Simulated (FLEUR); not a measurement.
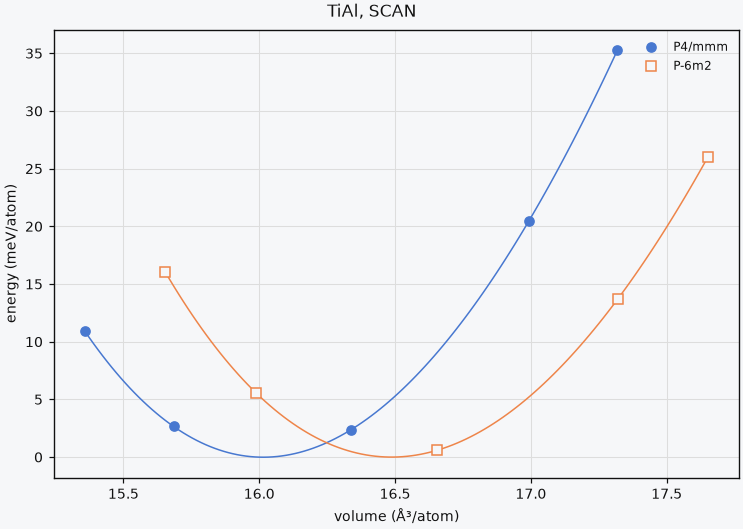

Method: all-electron LAPW DFT, no spin polarisation; energies at scaled volumes of the given cell, shape and fractions fixed, counted from the fit's minimum, third-order Birch-Murnaghan fit (FLEUR MaX-R8.1 (later development tree)). Level: SCAN.

- occupations: Fermi–Dirac
- smearing width: 0.05 eV
- potentials: all electron

**Figure.** Energy against volume, with one curve for each structure, for TiAl. Each energy curve has its own zero, so the curves don't rank the structures.

Settings that differ: P4/mmm: k mesh 9×9×7; P-6m2: k mesh 11×11×6.

The fitted equilibrium volumes, smallest first, are P4/mmm 16.015, P-6m2 16.487 Å³/atom. The fitted bulk moduli, smallest first, are P-6m2 112.7, P4/mmm 121.2 GPa.

Note: the atomic fractions, and in a volume scan the shape, are frozen while scaling, which makes layered, chain and framework solids too stiff.
